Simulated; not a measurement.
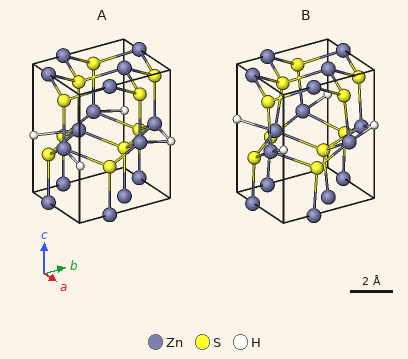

Two geometries of a defect cell of composition Zn$_{6}$HS$_{6}$ (cell charge −1), drawn at one scale. One is the start of a relaxation, the other its converged end. A ball-and-stick model of the cell of the calculation, reduced to other axes, seen slightly off an axis. Lengths and directions refer to the drawn axes.

Level of theory: DFT PBE, scalar-relativistic, plane waves, PAW. Settings: plane-wave cutoff 420 eV; k-point mesh 2 × 2 × 2; occupations gaussian; smearing width 0.02 eV; no spin polarisation; atoms relaxed in a fixed cell; force threshold 0.02 eV/Å; at most 60 steps.

Q: Which one is relaxed?

A: Structure B is the relaxed one. Case: H interstitial, charge -1, atoms relaxed. Over 6 accepted moves (7 points after the start) the energy falls by 1.574 eV per cell of the calculation. The largest force component goes from 1.3 to 0.0025 eV/Å. 1 step only repeated the SCF at the same geometry. The atom that moves furthest is the H atom (0.79 Å along +c). By element the largest moves are H 0.79 Å, Zn 0.39 Å, S 0.27 Å. The lattice vectors keep their values. Among the contacts that change: H–Zn 2.274 → 1.899 Å, H–Zn 2.212 → 1.899 Å, S–Zn 2.356 → 2.505 Å, S–Zn 2.361 → 2.314 Å. Among the angles between lasting bonds that change: Zn–S–Zn 109.3° → 84.1°, S–Zn–S 109.3° → 128.2°, S–Zn–S 109.3° → 96.9°.

Limits of the set-up: the periodic images lie only 6.3 Å apart, so the values are limited by the cell's size; the cell is charged, on a uniform background, and energies carry no finite-size correction.

A run of the PBE relaxation behind this (13 atoms in its input) took 22 s on 4 threads of Arm Neoverse V1, with a peak memory of 0.74 GiB. Launch command: `dft run input.yaml --threads 4 --pin off --max-ram 10240MiB --backend cpu --events-out ev --progress --plain --runs-dir out`. The host was shared, so the time is rough. The program was a development build.
